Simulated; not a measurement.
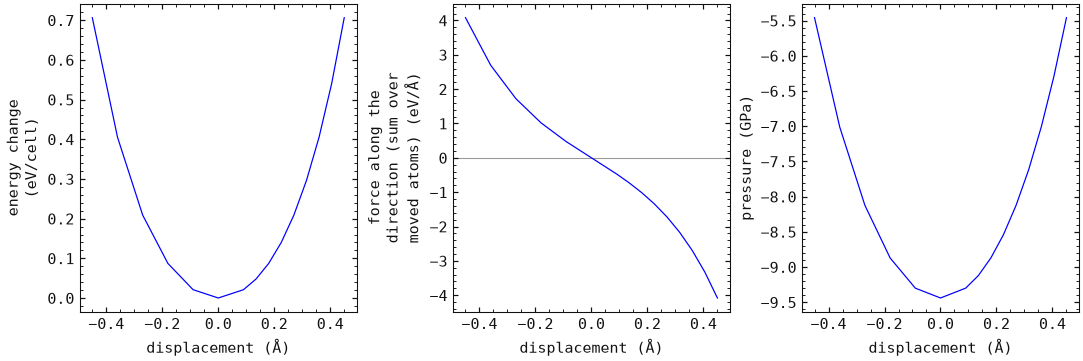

**Figure.** Energy change, force along the direction (sum over moved atoms) and pressure against displacement for Au, space group Im-3m (No. 229).

The points at displacement −0.36, −0.18, 0.09, 0.27 and 0.45 follow from computed ones by symmetry.

The energy rises on both sides of the starting structure, which is therefore the lowest of these points. The energy change is 0.7065 eV/cell at displacement −0.450 Å and 0.7065 eV/cell at 0.450 Å; the lowest computed point is at displacement 0.000 Å (0.0000 eV/cell), and no other minimum shows. The force along the direction (sum over moved atoms) falls from 4.08 eV/Å at displacement −0.450 Å to −4.08 eV/Å at 0.450 Å, and changes sign near 0.000 Å. The pressure goes from −5.458 GPa at displacement −0.450 Å to −5.458 GPa at 0.450 Å, not monotonically, with a low of −9.440 GPa at 0.000 Å. The harmonic force constant k (E = k x²/2 near the start) is 5.1 eV/Å².

Computed with an electronic-structure code: one atom of a crystal moved along a line, all else fixed, by plane-wave density functional theory with PAW datasets, free energies less that of the undisturbed cell, pressure positive in compression; scalar-relativistic. Level: PBEsol, no spin polarisation.

- wave cutoff: 420 eV
- k mesh: 10×10×10
- occupations: Gaussian
- smearing width: 0.15 eV
- k shift: (0, 0, 0) (mesh steps)
- start: as given
- moved atom: 1
- direction: (0.5774, 0.5774, −0.5774) (Cartesian unit vector)

Structure:
```yaml
crystal:
  lattice:
    - [-3.31454, 3.31454, -3.31454]
    - [3.31454, -3.31454, -3.31454]
    - [-3.31454, -3.31454, 3.31454]
  atoms:
    - { symbol: Au, position: [0.50000, 0.50000, 0.50000] }
    - { symbol: Au, position: [0.50000, 0.50000, 0.00000] }
    - { symbol: Au, position: [0.00000, 0.50000, 0.50000] }
    - { symbol: Au, position: [0.00000, 0.50000, 0.00000] }
    - { symbol: Au, position: [0.50000, 0.00000, 0.50000] }
    - { symbol: Au, position: [0.50000, 0.00000, 0.00000] }
    - { symbol: Au, position: [0.00000, 0.00000, 0.50000] }
    - { symbol: Au, position: [0.00000, 0.00000, 0.00000] }
```

Keep in mind: reference crystal is not relaxed.

Cost: 10 of the runs behind this (PBEsol single point; inputs of 8 atoms) took 7.2 to 98 s of wall time each (median 79 s), on 2 threads of Arm Neoverse V1 or Intel Xeon 6975P-C (Granite Rapids). Launch command: `dft run input.yaml --threads 2 --pin off --max-ram 5120MiB --backend cpu --events-out ev --progress --plain --runs-dir out`. The hosts were shared, and the program was a development build.
